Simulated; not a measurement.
# Calculations on BaLi₂₆F₂₇ and related structures

### Relaxation

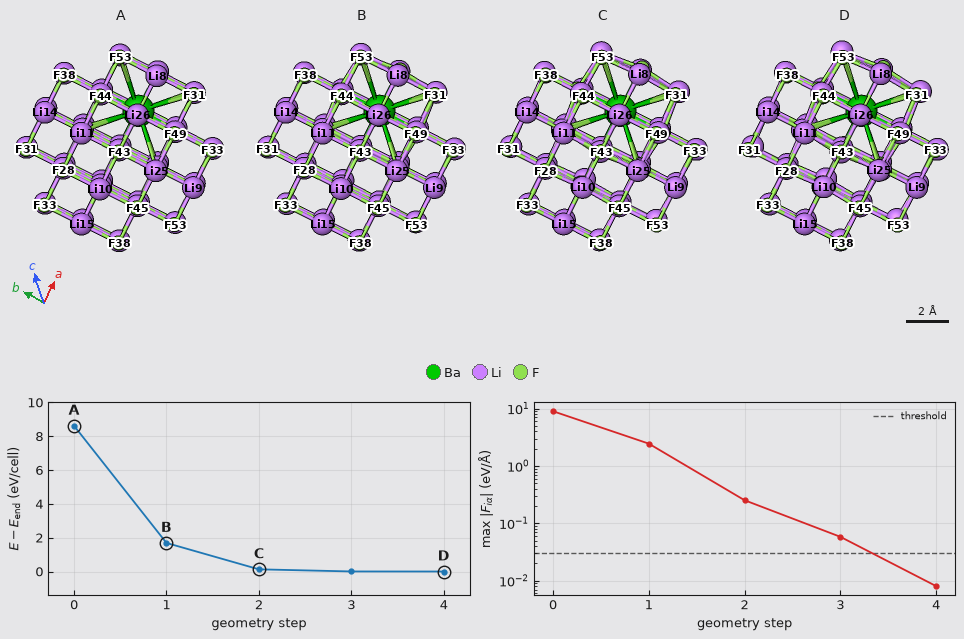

Frames of a relaxation of a defect cell of composition BaLi$_{26}$F$_{27}$ (cell charge +1), marked on the history of the run. A ball-and-stick model of the atoms within 5.0 Å of the atom that moves most (axes of the cell of the calculation (origin shifted)), seen from a free direction.

Method: DFT, PBE, plane-wave PAW, default files, scalar-relativistic. (plane-wave cutoff 420 eV; k-point mesh 3 × 3 × 3; occupations fermi dirac; smearing width 0.01 eV; no spin polarisation; atoms relaxed in a fixed cell; force threshold 0.03 eV/Å; at most 40 steps)

**Describe the path.**

The largest moves, 0.33 Å, are those of F atoms. By element the largest moves are F 0.33 Å, Li 0.16 Å. Ba stays in place. The cell stays as it was. Among the contacts that change: Ba–F 2.014 → 2.346 Å, Li–Li 2.848 → 2.526 Å, F–Li 2.014 → 1.775 Å, Ba–Li 2.848 → 3.009 Å. Bond angles that change, for instance: F–Li–F 90.0° → 101.7°, Li–F–Li 180.0° → 168.3°, F–Li–F 180.0° → 169.4°. The energy falls by 8.622 eV per cell of the calculation in 4 geometry steps. Largest force component: 9 eV/Å at the start, 0.0081 eV/Å at the end. From step 0 to 1: F atoms move most (0.20 Å), energy −6.933 eV per cell of the calculation. From step 1 to 2: F atoms move most (0.11 Å), energy −1.560 eV per cell of the calculation. From step 2 to 4: Li atoms move most (0.04 Å), energy −0.130 eV per cell of the calculation.

```
step  E − E(0), meV/atom  largest force component, eV/Å
   0                0.00                         8.9928
   1             -128.38                         2.4501
   2             -157.27                         0.2529
   3             -159.61                         0.0583
   4             -159.67                         0.0081
```

Limits of the set-up: the cell is charged, on a uniform background, and energies carry no finite-size correction.

### Relaxation

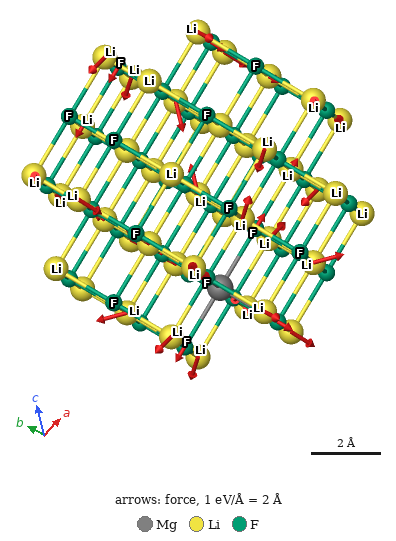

Starting geometry of a defect cell of composition Li26MgF27 with the computed forces as red arrows. The picture is a ball-and-stick view of the atoms within 5.0 Å of the atom that moves most (axes of the cell of the calculation), seen slightly off an axis.

All numbers below come from DFT, PBE, plane-wave PAW, default files, scalar-relativistic. Set-up: plane-wave cutoff 420 eV; k-point mesh 3 × 3 × 3; occupations fermi dirac; smearing width 0.01 eV; collinear spin; atoms relaxed in a fixed cell; force threshold 0.03 eV/Å; at most 40 steps.

What follows when this structure is relaxed?

It isn't relaxed: the largest force vector, on Li atoms, is 0.48 eV/Å. The atoms end up moving mostly along the starting forces (cosine between the two patterns 0.95). The largest moves, 0.072 Å, are those of Li atoms. Largest moves by element: Li 0.072 Å, F 0.062 Å. Mg stays in place. The cell stays as it was. Near-neighbour distances that change, for instance: F–Mg 2.014 → 2.076 Å, F–Li 2.014 → 2.065 Å, F–Li 2.014 → 1.967 Å, F–Li 2.014 → 1.994 Å. Bond angles that change, for instance: F–Li–F 180.0° → 176.7°, Li–F–Li 90.0° → 86.9°, F–Li–F 90.0° → 93.1°. The energy falls by 0.262 eV per cell of the calculation in 3 geometry steps. The largest force component goes from 0.34 to 0.01 eV/Å. The program noted that the starting moments weren't kept.

### Defect

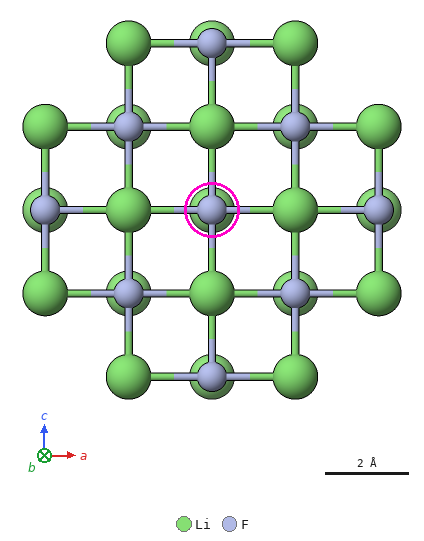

Perfect LiF. Style: ball-and-stick. Shown: the atoms within 5.4 Å of one point, in a slice 5.0 Å thick across the line of sight, along the b axis.

The calculation used DFT, PBE, plane-wave PAW, default files, scalar-relativistic. Settings: plane-wave cutoff 420 eV; k-point mesh 3 × 3 × 3; occupations fermi dirac; smearing width 0.01 eV; no spin polarisation. A uniform background neutralises the charged cell. The axes drawn are those of the host's conventional cell.

A lithium atom is replaced by barium at the ringed place, in charge state +1. The supercell has 54 sites, and the atoms are relaxed at the host's cell.

How do the neighbours respond?

Answer. In the host the Li atom has 6 F at 2.01 Å; the Ba atom ends with 6 F at 2.35 Å. Of the host's atoms, a fluorine atom moves furthest from its site, by 0.33 Å. Relaxing the atoms from the host's sites lowers the energy by 8.62 eV.

The relaxed defect, seen from the same direction:

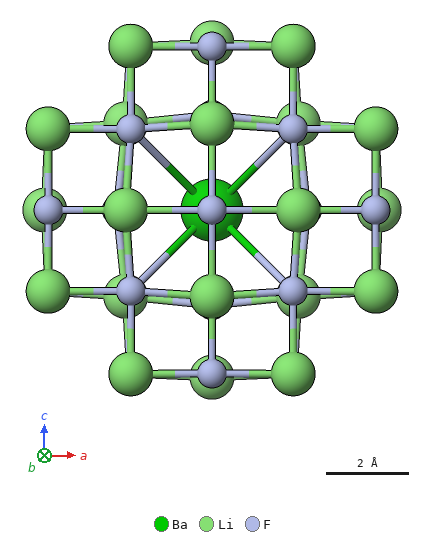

Limits of the set-up: the cell is charged, on a uniform background, and energies carry no finite-size correction.

Of two timed runs behind this (inputs of 54 atoms), the shorter took 3.3 min of wall time and the longer 5.3 min, on one thread of Arm Neoverse V1. Launch command: `dft run input.yaml --threads 1 --pin off --max-ram 3072MiB --backend cpu --events-out ev --progress --plain --runs-dir out`. The machines were shared, so the times are rough. The program was a development build.
